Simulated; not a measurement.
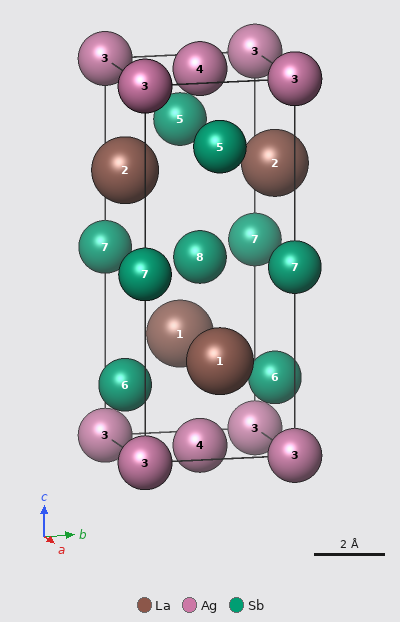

**Figure 1.** The structure as given in the input (spheres-only view of the cell of the calculation, seen slightly off an axis; atoms are numbered from 1 in the order of the input).

# Geometry relaxation, with input and output: LaAgSb2 (part 1 of 2)

The run: geometry relaxation of LaAgSb2 (8 atoms in the cell). Method and program: DFT r2SCAN, scalar-relativistic, plane waves, PAW, no spin polarisation.

The structure derives from a Materials Project entry. Figures and captions count atoms from 1; the log counts them from 0 in places.

The program's output:
```
Engine: dft, aarch64-unknown-linux-gnu
Pseudopotentials: kind: paw
Pseudopotential: La, paw, valence charge 11, recommended cutoff 500 eV (meta_gga), La.paw
Pseudopotential: Ag, paw, valence charge 19, recommended cutoff 500 eV (meta_gga), Ag.paw
Pseudopotential: Sb, paw, valence charge 15, recommended cutoff 500 eV (meta_gga), Sb.paw
Functional definition: r2SCAN
  parameter k0 = 0.174
  parameter k1 = 0.065
  parameter a1 = 4.9479
  exchange = r2scan_x(k0 = k0, k1 = k1, a1 = a1)
  correlation = r2scan_c
Crystal: 8 atoms, lattice volume = 215.501 Å³
Basis set: ecut = 500 eV, 5459 PW (Γ), exchange–correlation on 144×144×320 points (64 copies of the dense FFT grid, shifted against one another)
Bands: 72, of which v1, the nominal top of the filled ones, is band 60 counted from 1 (59 counted from 0)
Symmetry: 16 space group operations
Space group: P4/nmm (ITA 129), of the structure as read, at distance tolerance 6.0e-5 Å
k-points: 45 of 256
Non-local potential: La, projectors of the file, l = 0: 3, l = 1: 2, l = 2: 2, l = 3: 3
Non-local potential: Ag, projectors of the file, l = 0: 3, l = 1: 2, l = 2: 2, l = 3: 1
Non-local potential: Sb, projectors of the file, l = 0: 2, l = 1: 2, l = 2: 2, l = 3: 2
PAW form: soft (Blöchl's): semilocal exchange-correlation on the pseudo side does not see the compensation charge
PAW frozen core: La, regenerated for the run's functional (the file was generated under x = pbe(κ = 0.804, μ = 0.2195149727645171), c = pbe(β = 0.06672455060314922))
PAW frozen core: Ag, regenerated for the run's functional (the file was generated under x = pbe(κ = 0.804, μ = 0.2195149727645171), c = pbe(β = 0.06672455060314922))
PAW frozen core: Sb, regenerated for the run's functional (the file was generated under x = pbe(κ = 0.804, μ = 0.2195149727645171), c = pbe(β = 0.06672455060314922))
PAW one-centre angular grid: La, 974 points (default); XC on 160 Gauss nodes
PAW one-centre angular grid: Ag, 590 points (default); XC on 160 Gauss nodes
PAW one-centre angular grid: Sb, 590 points (default); XC on 160 Gauss nodes
Initial density: superposition of atomic densities (neutral atoms: chi_scale 0, normalization atom), corrected by the library's trained network
Initial wavefunctions: pseudopotential atomic-orbital guess
Functional: x = r2scan, c = r2scan; τ floored in thin density (d = 2e-4 eV/Å³)
SCF iter   1: F=—  HF=-53740.452940 eV  |F-HF|=—  |Δ(HF+E_count)|=         —  Δρ=8.60e-3  dr2=2.79e-1  dr2_τ=1.28e-2  ethr=1.77e-3  ⟨swp⟩=6.7  Hψ=12166  notcnv=0
preconditioner: auto → Resta (q_TF=auto, 2.475 Å⁻¹)  ε∞=5.3  [insulator: Δε(μ)=0.099 eV  Ē_g=9.411 eV  σ=0.100 eV  W_gap=0.51  n_scr=56 (ndim 8)  ℏωp=19.6 eV  f_vac=0.000  D(μ)=1.65/eV (n_scr^D=4)  ε∞_Penn≈5.3]
SCF iter   2: F=—  HF=-53740.550518 eV  |F-HF|=—  |Δ(HF+E_count)|=   9.76e-2  Δρ=4.14e-3  dr2=5.30e-2  dr2_τ=2.49e-3  ethr=2.32e-4  ⟨swp⟩=3.4  Hψ=5809  notcnv=0  defer=293
preconditioner: auto → Kerker (q_TF=auto, 2.475 Å⁻¹)  [metal: Δε(μ)=0.051 eV  Ē_g=9.185 eV  σ=0.100 eV  W_gap=0.28  n_scr=56 (ndim 8)  ℏωp=19.6 eV  f_vac=0.000  D(μ)=1.65/eV (n_scr^D=4)]
SCF iter   3: F=—  HF=-53740.546980 eV  |F-HF|=—  |Δ(HF+E_count)|=   3.54e-3  Δρ=1.27e-3  dr2=3.49e-3  dr2_τ=2.21e-4  ethr=4.42e-5  ⟨swp⟩=3.2  Hψ=5664  notcnv=0  defer=293
SCF iter   4: F=—  HF=-53740.547814 eV  |F-HF|=—  |Δ(HF+E_count)|=   8.34e-4  Δρ=5.46e-4  dr2=7.17e-4  dr2_τ=3.00e-5  ethr=2.91e-6  ⟨swp⟩=2.0  Hψ=5384  notcnv=0  defer=293
SCF iter   5: F=—  HF=-53740.548085 eV  |F-HF|=—  |Δ(HF+E_count)|=   2.71e-4  Δρ=1.41e-4  dr2=9.56e-5  dr2_τ=1.59e-6  ethr=5.97e-7  ⟨swp⟩=2.0  Hψ=5285  notcnv=0  defer=293
SCF iter   6: F=—  HF=-53740.548152 eV  |F-HF|=—  |Δ(HF+E_count)|=   6.67e-5  Δρ=4.77e-5  dr2=2.52e-5  dr2_τ=2.34e-7  ethr=7.96e-8  ⟨swp⟩=2.0  Hψ=4590  notcnv=0  defer=293
SCF iter   7: F=—  HF=-53740.548151 eV  |F-HF|=—  |Δ(HF+E_count)|=   1.04e-6  Δρ=2.43e-5  dr2=8.30e-6  dr2_τ=2.36e-8  ethr=2.10e-8  ⟨swp⟩=2.1  Hψ=3445  notcnv=0  defer=293
SCF iter   8: F=—  HF=-53740.548150 eV  |F-HF|=—  |Δ(HF+E_count)|=   1.36e-7  Δρ=8.87e-6  dr2=7.15e-7  dr2_τ=5.49e-9  ethr=6.92e-9  ⟨swp⟩=2.0  Hψ=4743  notcnv=0  defer=293
SCF iter   9: F=—  HF=-53740.548150 eV  |F-HF|=—  |Δ(HF+E_count)|=   3.69e-8  Δρ=3.91e-6  dr2=1.43e-7  dr2_τ=7.79e-10  ethr=5.96e-10  ⟨swp⟩=2.0  Hψ=5205  notcnv=0  defer=293
SCF iter  10: F=-53740.548150 eV  HF=-53740.548150 eV  |F-HF|=1.55e-9  |Δ(HF+E_count)|=   5.49e-9  Δρ=1.33e-6  dr2=6.36e-9  dr2_τ=1.35e-10  ethr=8.33e-11  ⟨swp⟩=18.1  Hψ=25893  notcnv=0
SCF 1 converged in 10 iterations: F = -53740.548150 eV  dr2 = 6.36e-9
  greatest PAW one-centre occupation: 1.001 electrons in one spin orbital (limit 2), on the Ag atom at site 3 (counted from 0), in its partial waves of l = 1
relax step   1: F+E_penalty+E_count = -53740.54815036 eV  Δ(F+E_penalty+E_count) = +0.000e0 eV  max|allowed force component| = 1.911e-1 eV/Å  Δτ_max = 0.0000 Å  P = -0.421 GPa  Ω = 215.501 Å³  (10 SCF iters, dr2 threshold 1.00e-7 eV, accepted)
Crystal: 8 atoms, lattice volume = 214.391 Å³
Basis set: ecut = 500 eV, 5397 PW (Γ), exchange–correlation on 144×144×320 points (64 copies of the dense FFT grid, shifted against one another)
Initial density: handed on by an earlier stage of this run
Initial wavefunctions: those handed on with the density
iter 1 solved again at ethr=2.65e-5 eV; its pass at ethr=3.10e-3 eV (dr2=3.18e-2 eV) is discarded
SCF iter   1: F=—  HF=-53740.406953 eV  |F-HF|=—  |Δ(HF+E_count)|=         —  Δρ=2.24e-3  dr2=3.38e-2  dr2_τ=1.53e-1  ethr=2.65e-5  ⟨swp⟩=2.0  Hψ=17546  notcnv=0
preconditioner: auto → Kerker (q_TF=auto, 2.477 Å⁻¹)  [metal: Δε(μ)=0.093 eV  Ē_g=9.082 eV  σ=0.100 eV  W_gap=0.49  n_scr=56 (ndim 8)  ℏωp=19.6 eV  f_vac=0.000  D(μ)=1.41/eV (n_scr^D=2)]
SCF iter   2: F=—  HF=-53740.559134 eV  |F-HF|=—  |Δ(HF+E_count)|=   1.52e-1  Δρ=1.48e-3  dr2=1.90e-2  dr2_τ=1.18e-4  ethr=2.65e-5  ⟨swp⟩=2.2  Hψ=5071  notcnv=0
SCF iter   3: F=—  HF=-53740.557745 eV  |F-HF|=—  |Δ(HF+E_count)|=   1.39e-3  Δρ=5.58e-4  dr2=6.30e-3  dr2_τ=5.36e-5  ethr=1.58e-5  ⟨swp⟩=2.0  Hψ=3447  notcnv=0
SCF iter   4: F=—  HF=-53740.557257 eV  |F-HF|=—  |Δ(HF+E_count)|=   4.88e-4  Δρ=3.62e-4  dr2=6.37e-4  dr2_τ=5.67e-6  ethr=5.25e-6  ⟨swp⟩=2.1  Hψ=4888  notcnv=0
SCF iter   5: F=—  HF=-53740.557257 eV  |F-HF|=—  |Δ(HF+E_count)|=  4.95e-10  Δρ=1.44e-4  dr2=2.55e-4  dr2_τ=3.74e-6  ethr=5.31e-7  ⟨swp⟩=2.0  Hψ=5348  notcnv=0
SCF iter   6: F=—  HF=-53740.557237 eV  |F-HF|=—  |Δ(HF+E_count)|=   2.02e-5  Δρ=5.44e-5  dr2=1.17e-5  dr2_τ=5.09e-7  ethr=2.12e-7  ⟨swp⟩=2.0  Hψ=4508  notcnv=0
SCF iter   7: F=—  HF=-53740.557238 eV  |F-HF|=—  |Δ(HF+E_count)|=   1.21e-6  Δρ=1.98e-5  dr2=1.60e-6  dr2_τ=2.93e-8  ethr=9.76e-9  ⟨swp⟩=2.1  Hψ=5424  notcnv=0
SCF iter   8: F=-53740.557238 eV  HF=-53740.557238 eV  |F-HF|=3.58e-9  |Δ(HF+E_count)|=   3.61e-7  Δρ=6.62e-6  dr2=8.57e-8  dr2_τ=3.44e-9  ethr=6.67e-10  ⟨swp⟩=14.4  Hψ=27903  notcnv=0
SCF 2 converged in 8 iterations: F = -53740.557238 eV  dr2 = 8.57e-8
relax step   2: F+E_penalty+E_count = -53740.55723838 eV  Δ(F+E_penalty+E_count) = -9.088e-3 eV  max|allowed force component| = 1.888e-1 eV/Å  Δτ_max = 0.0654 Å  P = +0.425 GPa  Ω = 214.391 Å³  energy of the carried Pulay correction = +2.115e-4 eV  (8 SCF iters, dr2 threshold 8.00e-7 eV, accepted)
Crystal: 8 atoms, lattice volume = 214.982 Å³
iter 1 solved again at ethr=2.46e-6 eV; its pass at ethr=3.10e-3 eV (dr2=2.95e-3 eV) is discarded
SCF iter   1: F=—  HF=-53740.536423 eV  |F-HF|=—  |Δ(HF+E_count)|=         —  Δρ=1.15e-3  dr2=2.84e-3  dr2_τ=3.15e-2  ethr=2.46e-6  ⟨swp⟩=2.9  Hψ=16577  notcnv=0
preconditioner: auto → Kerker (q_TF=auto, 2.476 Å⁻¹)  [metal: Δε(μ)=0.067 eV  Ē_g=9.074 eV  σ=0.100 eV  W_gap=0.36  n_scr=56 (ndim 8)  ℏωp=19.6 eV  f_vac=0.000  D(μ)=1.51/eV (n_scr^D=2)]
SCF iter   2: F=—  HF=-53740.564539 eV  |F-HF|=—  |Δ(HF+E_count)|=   2.81e-2  Δρ=6.75e-4  dr2=8.12e-4  dr2_τ=3.73e-5  ethr=2.37e-6  ⟨swp⟩=3.0  Hψ=6575  notcnv=0
SCF iter   3: F=—  HF=-53740.564588 eV  |F-HF|=—  |Δ(HF+E_count)|=   4.89e-5  Δρ=3.50e-4  dr2=2.96e-4  dr2_τ=3.87e-6  ethr=6.77e-7  ⟨swp⟩=2.0  Hψ=4545  notcnv=0
SCF iter   4: F=—  HF=-53740.564625 eV  |F-HF|=—  |Δ(HF+E_count)|=   3.72e-5  Δρ=5.77e-5  dr2=5.43e-5  dr2_τ=1.80e-7  ethr=2.47e-7  ⟨swp⟩=2.0  Hψ=4766  notcnv=0
SCF iter   5: F=—  HF=-53740.564625 eV  |F-HF|=—  |Δ(HF+E_count)|=   8.74e-8  Δρ=3.60e-5  dr2=7.78e-6  dr2_τ=9.46e-8  ethr=4.53e-8  ⟨swp⟩=2.1  Hψ=4177  notcnv=0
SCF iter   6: F=—  HF=-53740.564624 eV  |F-HF|=—  |Δ(HF+E_count)|=   9.45e-7  Δρ=1.19e-5  dr2=1.42e-6  dr2_τ=3.35e-8  ethr=6.48e-9  ⟨swp⟩=2.0  Hψ=5391  notcnv=0
SCF iter   7: F=-53740.564624 eV  HF=-53740.564624 eV  |F-HF|=1.06e-7  |Δ(HF+E_count)|=   1.72e-8  Δρ=5.26e-6  dr2=2.12e-7  dr2_τ=1.52e-9  ethr=6.67e-10  ⟨swp⟩=13.7  Hψ=26221  notcnv=0
SCF 3 converged in 7 iterations: F = -53740.564624 eV  dr2 = 2.12e-7
relax step   3: F+E_penalty+E_count = -53740.56462356 eV  Δ(F+E_penalty+E_count) = -7.385e-3 eV  max|allowed force component| = 1.358e-2 eV/Å  Δτ_max = 0.0307 Å  P = +0.036 GPa  Ω = 214.982 Å³  energy of the carried Pulay correction = +9.877e-5 eV  (7 SCF iters, dr2 threshold 8.00e-7 eV, accepted)
Crystal: 8 atoms, lattice volume = 215.129 Å³
Basis set: ecut = 500 eV, 5413 PW (Γ), exchange–correlation on 144×144×320 points (64 copies of the dense FFT grid, shifted against one another)
iter 1 solved again at ethr=1.19e-7 eV; its pass at ethr=3.10e-3 eV (dr2=1.43e-4 eV) is discarded
SCF iter   1: F=—  HF=-53740.564484 eV  |F-HF|=—  |Δ(HF+E_count)|=         —  Δρ=1.35e-4  dr2=1.40e-4  dr2_τ=1.54e-4  ethr=1.19e-7  ⟨swp⟩=2.9  Hψ=15736  notcnv=0
preconditioner: auto → Kerker (q_TF=auto, 2.475 Å⁻¹)  [metal: Δε(μ)=0.048 eV  Ē_g=9.076 eV  σ=0.100 eV  W_gap=0.27  n_scr=56 (ndim 8)  ℏωp=19.6 eV  f_vac=0.000  D(μ)=1.53/eV (n_scr^D=4)]
SCF iter   2: F=—  HF=-53740.564710 eV  |F-HF|=—  |Δ(HF+E_count)|=   2.26e-4  Δρ=6.61e-5  dr2=5.73e-5  dr2_τ=3.64e-7  ethr=1.16e-7  ⟨swp⟩=2.0  Hψ=5848  notcnv=0
SCF iter   3: F=—  HF=-53740.564705 eV  |F-HF|=—  |Δ(HF+E_count)|=   5.68e-6  Δρ=3.37e-5  dr2=2.30e-5  dr2_τ=1.92e-7  ethr=4.77e-8  ⟨swp⟩=1.8  Hψ=3363  notcnv=0
SCF iter   4: F=—  HF=-53740.564733 eV  |F-HF|=—  |Δ(HF+E_count)|=   2.82e-5  Δρ=1.53e-5  dr2=2.20e-6  dr2_τ=1.75e-8  ethr=1.92e-8  ⟨swp⟩=2.0  Hψ=3598  notcnv=0
SCF iter   5: F=—  HF=-53740.564733 eV  |F-HF|=—  |Δ(HF+E_count)|=   1.25e-7  Δρ=5.20e-6  dr2=2.97e-7  dr2_τ=3.22e-9  ethr=1.83e-9  ⟨swp⟩=2.0  Hψ=4718  notcnv=0
SCF iter   6: F=-53740.564733 eV  HF=-53740.564733 eV  |F-HF|=1.20e-8  |Δ(HF+E_count)|=   3.01e-9  Δρ=1.93e-6  dr2=2.59e-8  dr2_τ=3.50e-10  ethr=3.18e-11  ⟨swp⟩=8.9  Hψ=24944  notcnv=0
SCF 4 converged in 6 iterations: F = -53740.564733 eV  dr2 = 2.59e-8
relax step   4: F+E_penalty+E_count = -53740.56473304 eV  Δ(F+E_penalty+E_count) = -1.095e-4 eV  max|allowed force component| = 2.417e-3 eV/Å  Δτ_max = 0.0009 Å  P = +0.006 GPa  Ω = 215.129 Å³  energy of the carried Pulay correction = +7.064e-5 eV  (6 SCF iters, dr2 threshold 3.81e-8 eV, accepted)
Basis set: ecut = 500 eV, 5413 PW (Γ), exchange–correlation on 144×144×324 points (64 copies of the dense FFT grid, shifted against one another)
Initial wavefunctions: pseudopotential atomic-orbital guess (no wavefunctions were taken with the density)
iter 1 solved again at ethr=9.04e-7 eV; its pass at ethr=3.10e-3 eV (dr2=1.09e-3 eV) is discarded
SCF iter   1: F=—  HF=-53740.564456 eV  |F-HF|=—  |Δ(HF+E_count)|=         —  Δρ=5.44e-5  dr2=2.12e-7  dr2_τ=8.72e-7  ethr=9.04e-7  ⟨swp⟩=3.3  Hψ=19836  notcnv=0
eigensolver tolerance schedule: the retry pair's looser diagonalisation over-reported the residual by 5107.02 of it (diagonalisation noise at an unbounded share of the residual, at the tolerance the schedule requests for it); recorded, not acted on — ethr = c·dr2/N_el stays at c = 1.0e-1
preconditioner: auto → Kerker (q_TF=auto, 2.475 Å⁻¹)  [metal: Δε(μ)=0.052 eV  Ē_g=9.073 eV  σ=0.100 eV  W_gap=0.29  n_scr=56 (ndim 8)  ℏωp=19.6 eV  f_vac=0.000  D(μ)=1.52/eV (n_scr^D=2)]
SCF iter   2: F=—  HF=-53740.564654 eV  |F-HF|=—  |Δ(HF+E_count)|=   1.98e-4  Δρ=2.76e-5  dr2=7.35e-8  dr2_τ=5.15e-7  ethr=1.77e-10  ⟨swp⟩=3.8  Hψ=8706  notcnv=0
SCF iter   3: F=—  HF=-53740.564676 eV  |F-HF|=—  |Δ(HF+E_count)|=   2.16e-5  Δρ=3.75e-6  dr2=1.12e-8  dr2_τ=8.18e-9  ethr=6.13e-11  ⟨swp⟩=2.0  Hψ=5587  notcnv=0
SCF iter   4: F=—  HF=-53740.564676 eV  |F-HF|=—  |Δ(HF+E_count)|=   2.90e-7  Δρ=7.19e-7  dr2=4.21e-9  dr2_τ=1.07e-10  ethr=9.33e-12  ⟨swp⟩=2.0  Hψ=5851  notcnv=0
SCF iter   5: F=—  HF=-53740.564676 eV  |F-HF|=—  |Δ(HF+E_count)|=   1.83e-9  Δρ=3.13e-7  dr2=1.51e-9  dr2_τ=2.23e-11  ethr=3.51e-12  ⟨swp⟩=2.0  Hψ=3793  notcnv=0
SCF iter   6: F=—  HF=-53740.564676 eV  |F-HF|=—  |Δ(HF+E_count)|=  1.96e-10  Δρ=2.72e-7  dr2=3.44e-10  dr2_τ=1.25e-11  ethr=1.26e-12  ⟨swp⟩=2.0  Hψ=4138  notcnv=0
SCF iter   7: F=-53740.564676 eV  HF=-53740.564676 eV  |F-HF|=7.28e-12  |Δ(HF+E_count)|=  7.28e-12  Δρ=8.20e-8  dr2=3.14e-11  dr2_τ=6.85e-13  ethr=1.00e-12  ⟨swp⟩=6.4  Hψ=17698  notcnv=0
SCF 5 converged in 7 iterations: F = -53740.564676 eV  dr2 = 3.14e-11
relax step   5: F+E_penalty+E_count = -53740.56467592 eV  Δ(F+E_penalty+E_count) = +5.713e-5 eV  max|allowed force component| = 2.369e-3 eV/Å  Δτ_max = 0.0000 Å  P = +0.005 GPa  Ω = 215.129 Å³  stress off target by 2.93e-2 GPa  SCF on the basis re-selected at this cell (its energy is not comparable with the rows above)  (7 SCF iters)
```

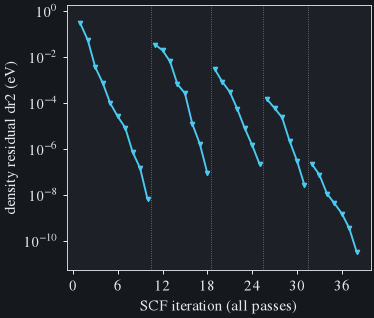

**Figure 2.** Convergence of the self-consistent field: density residual dr2 against the SCF iteration. The dotted lines part the SCF passes of the relaxation: geometry steps, rejected trials and re-solves on a re-selected basis. The 5 passes take 6 to 10 iterations each, 38 in all.

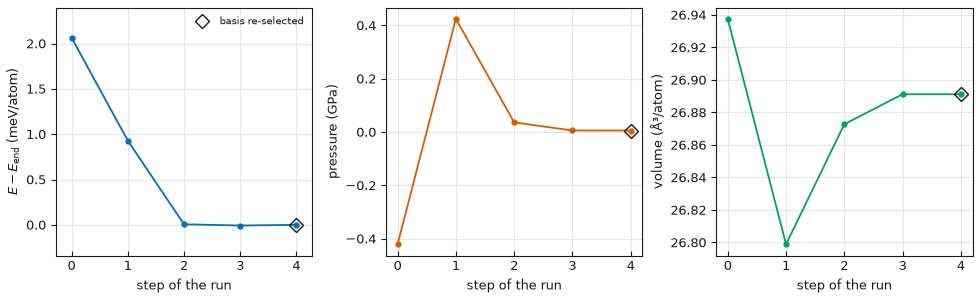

**Figure 3.** Progress of the relaxation, step by step (the first geometry is step 0 here and step 1 in the log).

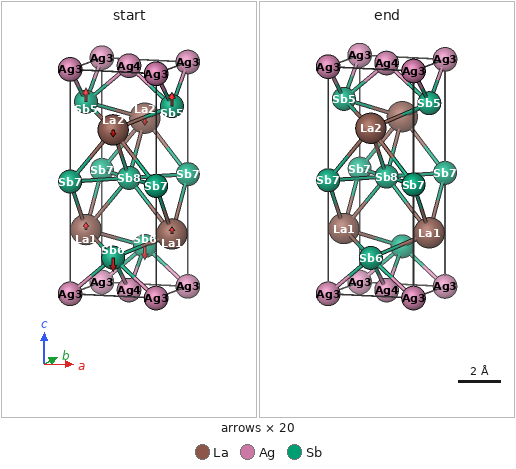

**Figure 4.** Before (left) and after (right) the relaxation, at one scale (ball-and-stick view of the cell of the calculation, seen slightly off an axis). The red arrows give the displacements (without the part carried along by the change of the cell), magnified 20 times. The largest moves relative to the cell, 0.036 Å, are those of Sb5 and Sb6. By element the largest moves are Sb 0.036 Å, La 0.019 Å. Ag stays in place. The volume changes by −0.2 %, with a = b 4.434 → 4.404 Å (−0.7 %), c 10.963 → 11.093 Å (+1.2 %). Among the contacts that change: Sb7–Sb8 3.135 → 3.114 Å, Ag3–Sb5 2.900 → 2.880 Å. The space group stays P4/nmm (No. 129). After 3 geometry steps the energy has fallen by 2.1 meV per atom. The largest force component goes from 0.19 to 0.0024 eV/Å. Pressure: −0.42 GPa at the start and 0.01 GPa at the end. A last SCF at the same geometry on a re-selected plane-wave basis shifts the energy by +0.0 meV per atom. (Atoms are counted from 1 in the order of the input.)

Time and hardware: the r2SCAN cell relaxation behind this (8 atoms in its input) needed 2.3 min (wall time) on 4 threads of Arm Neoverse V1, with a peak memory of 1.5 GiB. Launch command: `dft run input.yaml --threads 4 --pin off --max-ram 10240MiB --backend cpu --events-out ev --progress --plain --runs-dir out`. The host was shared with other jobs. The program was a development build.
